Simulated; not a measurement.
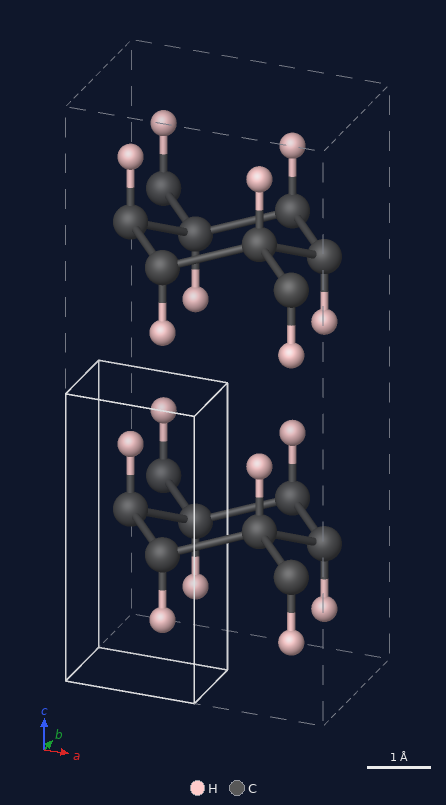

Ball-and-stick representation of a periodic structure, projected slightly off an axis. A block of 2×2×2 cells is shown, with one simulation cell in solid outline.

The run was set up as follows:
```yaml
crystal:
  lattice:
    - [2.7304210627, 0.0, 0.0]
    - [-1.3652105313, 2.3646140034, 0.0]
    - [0.0, 0.0, 4.678507488]
  atoms:
    - { symbol: H, position: [0.3333333333, 0.6666666667, 0.77382808] }
    - { symbol: H, position: [0.6666666667, 0.3333333333, 0.22617192] }
    - { symbol: C, position: [0.3333333333, 0.6666666667, 0.54708427] }
    - { symbol: C, position: [0.6666666667, 0.3333333333, 0.45291573] }
basis:
  ecutwfc: 420
kpoints:
  mp_grid: { grid: [12, 12, 6] }
hamiltonian:
  xc: pbe
  dispersion: d3bj
scf:
  occupations: { method: gaussian, width: 0.05 }
output:
  forces: true
  stress: true
  eigenvalues: true
```

The calculation: unnamed code, DFT PBE+D3(BJ), scalar-relativistic, plane waves, PAW, with plane-wave cutoff 420 eV, a 12×12×6 grid in reciprocal space, Gaussian smearing of 0.05 eV, no spin polarisation.

What is the band gap, if any?

Answer. An insulator at this level, with a gap of 5.18 eV on the k-mesh (the true edges may lie between mesh points, so the gap can be somewhat smaller).

Would the cell expand or shrink if it could?

Answer. The computed pressure is -14.7 GPa (stretched: it would shrink). The stress isn't hydrostatic: its largest component is 30.8 GPa in size.

The initial geometry was a structure listed in the Materials Project. The cell was then strained or its atoms displaced on purpose. It was run through an electronic-structure code as a DFT input.

At this level of theory the cell isn't at rest (stretched, at -15 GPa and forces up to 1.5 eV/Å), so its distances can differ from those at equilibrium, the more so the softer the solid.

The PBE+D3(BJ) single point behind this (4 atoms in its input) took 1.9 s (wall time) on one thread (processor not recorded). The program was a development build.
